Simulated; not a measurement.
## What a change does: single-point calculation on W

System: W (R-3m, 1 atom in the cell).
Method of the first run: DFT PBE, scalar-relativistic, plane waves, PAW, no spin polarisation.

The structure derives from an entry of the Crystallography Open Database. Text and figures count atoms from 1; the logs count them from 0 in places.

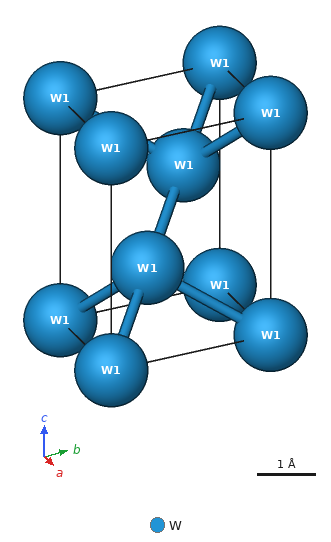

Figure 1. The structure (ball-and-stick view of the cell 3 times as large as that of the calculation, set on its symmetry axes, seen slightly off an axis; atoms are numbered from 1 in the order of the input). Near neighbours in the crystal (not all of them lie inside the picture): W has 6 W at 2.55 Å.

**The input, the first run**
```yaml
crystal:
  lattice:
    - [-1.0260694704, 1.6506334959, 1.6506334959]
    - [1.6506334959, -1.0260694704, 1.6506334959]
    - [1.6506334959, 1.6506334959, -1.0260694704]
  atoms:
    - { symbol: W, position: [0.0, 0.0, 0.0] }
basis:
  ecutwfc: 420
kpoints:
  mp_grid: { grid: [24, 24, 24] }
hamiltonian:
  xc: pbe
scf:
  occupations: { method: gaussian, width: 0.15 }
output:
  forces: true
  stress: true
  eigenvalues: true
```

Launched with:
```bash
dft run input.yaml --threads 1 --pin off --max-ram 2560MiB --backend cpu --events-out ev --progress --plain --runs-dir out
```

Hardware: 1 thread of Arm Neoverse V2, 24 GiB of memory available, shared host.

**Output, shortened to warnings, some set-up lines, iterations and results (the first run)**
```
Basis set: ecut = 420 eV, 311 PW (Γ), exchange–correlation on 36×36×36 points (8 copies of the dense FFT grid, shifted against one another)
Symmetry: 12 space group operations
k-points: 1313 of 13824
Initial density: superposition of atomic densities (neutral atoms: chi_scale 0, normalization atom), corrected by the library's trained network
[...]
SCF iter   1: F=—  HF=-10383.421758 eV  |F-HF|=—  |Δ(HF+E_count)|=         —  Δρ=3.64e-3  dr2=1.08e-3  ethr=1.77e-3  ⟨swp⟩=5.0  Hψ=76587  notcnv=0
SCF iter   2: F=—  HF=-10383.421712 eV  |F-HF|=—  |Δ(HF+E_count)|=   4.66e-5  Δρ=2.19e-3  dr2=3.62e-4  ethr=7.71e-6  ⟨swp⟩=1.9  Hψ=27851  notcnv=0
SCF iter   3: F=—  HF=-10383.421856 eV  |F-HF|=—  |Δ(HF+E_count)|=   1.45e-4  Δρ=3.27e-4  dr2=1.68e-5  ethr=2.59e-6  ⟨swp⟩=1.9  Hψ=16517  notcnv=0
SCF iter   4: F=—  HF=-10383.421833 eV  |F-HF|=—  |Δ(HF+E_count)|=   2.32e-5  Δρ=1.02e-4  dr2=7.39e-7  ethr=1.20e-7  ⟨swp⟩=2.8  Hψ=21893  notcnv=0
SCF iter   5: F=—  HF=-10383.421833 eV  |F-HF|=—  |Δ(HF+E_count)|=   1.14e-7  Δρ=3.66e-5  dr2=1.77e-7  ethr=5.28e-9  ⟨swp⟩=2.0  Hψ=22851  notcnv=0
SCF iter   6: F=-10383.421833 eV  HF=-10383.421833 eV  |F-HF|=8.26e-9  |Δ(HF+E_count)|=   7.79e-8  Δρ=8.74e-6  dr2=9.93e-9  ethr=7.14e-10  ⟨swp⟩=4.9  Hψ=60437  notcnv=0
SCF 1 converged in 6 iterations: F = -10383.421833 eV  dr2 = 9.93e-9
SCF converged after 6 iterations
Free energy (F): -10383.421833 eV
Harris-Foulkes:  -10383.421833 eV  (|F-HF|=8.26e-9)
Internal energy: -10383.413994 eV  (E = F + TS)
E sigma→0 (E₀):  -10383.417914 eV
Entropy (-TS):   -0.007839 eV (-7.839 meV/atom)
Fermi energy:    21.905233 eV
--- Per-component energies (eV) ---
  E_band       = -90.852576
  E_kinetic    = 453.186214
  E_local      = -671.878553  (includes V_loc(G=0)·N_el)
  E_nonlocal   = 3.308599
  E_hartree    = 244.830330
  E_xc         = -267.281266
  E_vxc        = -239.322769  (∫ρ·V_xc dr)
  E_paw        = -8563.339221  (= ΣΔE_a)
  E_vpaw       = -125.803683  (= ΣTr[D̂ρ^β])
  E_aug_tail   = -0.000066  (compensation charges beyond the density's cutoff)
  E_ewald      = -1582.240032
  E_smearing   = -0.007839  (= −TS)
  E_closure    = 0.000000  (closes the sum)
  Σ components = -10383.421833   (vs F -10383.421833, Δ=0.00e0)
--- Forces (eV/Å), atoms counted from 1 ---
  atom   1  W     -0.00000000    -0.00000000     0.00000000
  max |Σ_I F_I| component: 4.11e-33 eV/Å
--- Stress (GPa, compression-positive) ---
       27.663232     -12.333117     -12.333117
      -12.333117      27.663232     -12.333117
      -12.333117     -12.333117      27.663232
  P = ⅓ Tr σ = 27.6632 GPa (276.632 kbar)
```

For the second run the input was changed thus:
```diff
-  ecutwfc: 420
+  ecutwfc: "18.4 Ry"
-  xc: pbe
+  xc: rpbe
```

Predict how the results change.

The total energies belong to different methods, so their difference says nothing on which is more stable or more accurate. The pressure goes from 27.66 to 33.18 GPa. The functional changes from PBE to RPBE. The number of SCF iterations is the same. The plane waves at Γ go from 311 to 135. On the same kind of shared host the second run took about 0.59 times as long.

**Output, shortened to warnings, some set-up lines, iterations and results (the second run)**
```
Warning: basis.ecutwfc = 250.34475346308957 eV is below the records' recommended 420 eV, and the density's cutoff is lower with it unless basis.ecutrho_ratio is high enough to keep the records' density cutoff: compare with a run at a higher cutoff
Basis set: ecut = 250.34475346308957 eV, 135 PW (Γ), exchange–correlation on 30×30×30 points (8 copies of the dense FFT grid, shifted against one another)
Symmetry: 12 space group operations
k-points: 1313 of 13824
Initial density: superposition of atomic densities (neutral atoms: chi_scale 0, normalization atom), corrected by the library's trained network
[...]
SCF iter   1: F=—  HF=-10395.614333 eV  |F-HF|=—  |Δ(HF+E_count)|=         —  Δρ=1.81e-2  dr2=2.00e-2  ethr=1.77e-3  ⟨swp⟩=5.0  Hψ=78239  notcnv=0
SCF iter   2: F=—  HF=-10395.608381 eV  |F-HF|=—  |Δ(HF+E_count)|=   5.95e-3  Δρ=9.59e-3  dr2=5.25e-3  ethr=1.43e-4  ⟨swp⟩=1.0  Hψ=24947  notcnv=0
SCF iter   3: F=—  HF=-10395.606727 eV  |F-HF|=—  |Δ(HF+E_count)|=   1.65e-3  Δρ=5.58e-4  dr2=1.34e-5  ethr=3.75e-5  ⟨swp⟩=2.2  Hψ=22912  notcnv=0
SCF iter   4: F=—  HF=-10395.606726 eV  |F-HF|=—  |Δ(HF+E_count)|=   6.40e-7  Δρ=6.89e-5  dr2=8.46e-7  ethr=9.60e-8  ⟨swp⟩=2.4  Hψ=21350  notcnv=0
SCF iter   5: F=-10395.606726 eV  HF=-10395.606726 eV  |F-HF|=3.75e-10  |Δ(HF+E_count)|=   3.74e-7  Δρ=6.86e-6  dr2=2.61e-9  ethr=6.05e-9  ⟨swp⟩=2.7  Hψ=23140  notcnv=0
SCF iter   6: F=-10395.606726 eV  HF=-10395.606726 eV  |F-HF|=1.82e-11  |Δ(HF+E_count)|=  7.24e-10  Δρ=8.64e-7  dr2=4.56e-11  ethr=1.86e-11  ⟨swp⟩=1.5  Hψ=40175  notcnv=0
SCF 1 converged in 6 iterations: F = -10395.606726 eV  dr2 = 4.56e-11
SCF converged after 6 iterations
Free energy (F): -10395.606726 eV
Harris-Foulkes:  -10395.606726 eV  (|F-HF|=1.82e-11)
Internal energy: -10395.598952 eV  (E = F + TS)
E sigma→0 (E₀):  -10395.602839 eV
Entropy (-TS):   -0.007774 eV (-7.774 meV/atom)
Fermi energy:    22.027414 eV
--- Per-component energies (eV) ---
  E_band       = -90.674199
  E_kinetic    = 453.639685
  E_local      = -669.040783  (includes V_loc(G=0)·N_el)
  E_nonlocal   = 1.025479
  E_hartree    = 243.502328
  E_xc         = -267.644346
  E_vxc        = -239.393725  (∫ρ·V_xc dr)
  E_paw        = -8574.823034  (= ΣΔE_a)
  E_vpaw       = -123.908905  (= ΣTr[D̂ρ^β])
  E_aug_tail   = -0.000676  (compensation charges beyond the density's cutoff)
  E_ewald      = -1582.240032
  E_core_change = -0.017574  (= ΣΔE_core)
  E_smearing   = -0.007774  (= −TS)
  E_closure    = 0.000000  (closes the sum)
  Σ components = -10395.606726   (vs F -10395.606726, Δ=0.00e0)
--- Forces (eV/Å), atoms counted from 1 ---
  atom   1  W     -0.00000000     0.00000000    -0.00000000
  max |Σ_I F_I| component: 3.08e-33 eV/Å
--- Stress (GPa, compression-positive) ---
       33.181615     -12.380588     -12.380588
      -12.380588      33.181615     -12.380588
      -12.380588     -12.380588      33.181615
  P = ⅓ Tr σ = 33.1816 GPa (331.816 kbar)
```

**The two runs side by side**

| quantity | the first run | the second run |
| --- | --- | --- |
| outcome | converged | converged |
| free energy per atom (eV) | −10383.4218 | −10395.6067 |
| energy per atom, smearing taken to zero (eV) | −10383.4179 | −10395.6028 |
| gap on the mesh (eV) | 0.00 | 0.00 |
| pressure (GPa) | 27.66 | 33.18 |
| largest force (eV/Å) | 0.000 | 0.000 |
| SCF iterations | 6 | 6 |
| irreducible k-points | 1313 | 1313 |
| plane waves at Γ | 311 | 135 |
| wall time (shared host) | 10 s | 6 s |

For both runs: Spin–orbit coupling is left out, which matters for W. For the first run: The cell is under a pressure of 28 GPa at this level, so it is not at its volume of zero pressure. For the second run: These settings are looser than, or depart from, a standard set-up, so the numbers are not reference values for this system. Warnings: the cutoff is below the recommended one.
